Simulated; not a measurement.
Cell and atoms:

```
W S
1.0
     3.13945    0.00000    0.00000
    -1.56973    2.71885    0.00000
     0.00000    0.00000   11.59063
W S
2 4
Direct
  0.33333 0.66667 0.25000
  0.66667 0.33333 0.75000
  0.33333 0.66667 0.62294
  0.66667 0.33333 0.12294
  0.33333 0.66667 0.87706
  0.66667 0.33333 0.37706
```

Give a crystallographic description of this input.

The structure is one of WS2. The lattice is primitive hexagonal and the space group P6_3/mmc (No. 194). The arrangement is known as 2H molybdenite (MoS₂) type. The cell comprises 2 formula units: 2 W, 4 S. Each W is bonded to six S in a trigonal prismatic arrangement at 2.34 Å. Each S has three W in a trigonal pyramidal arrangement at 2.34 Å. Some metal-metal contacts may not be counted. The contacts within bonding distance build WS2 layers parallel to (001).

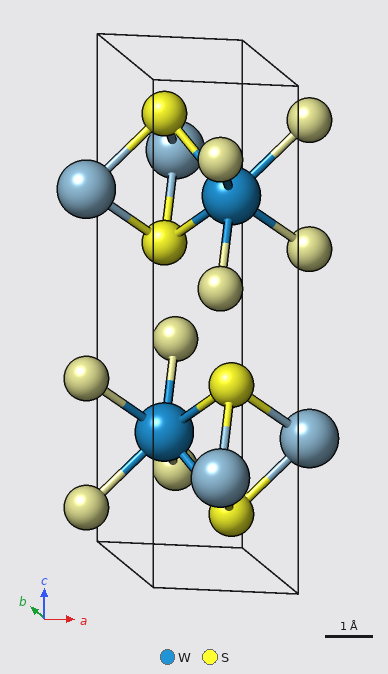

Crystal structure, ball-and-stick style, seen slightly off an axis. The lines enclose the conventional unit cell; boundary atoms appear with their images. Every bond is drawn to its end, so some atoms lie outside the box, in fainter colours. Colours: tungsten blue, sulfur yellow.

Provenance: a structure as deposited in the Crystallography Open Database. The cell was then strained or its atoms displaced on purpose. It went into a calculation with the program.

At this level of theory the cell isn't at rest (compressed, at 20 GPa and forces up to 2.4 eV/Å), so its distances can differ from those at equilibrium, the more so the softer the solid.

The PBE single point behind this (6 atoms in its input) took 6.2 s of wall time on one thread (processor not recorded). The program was a development build.
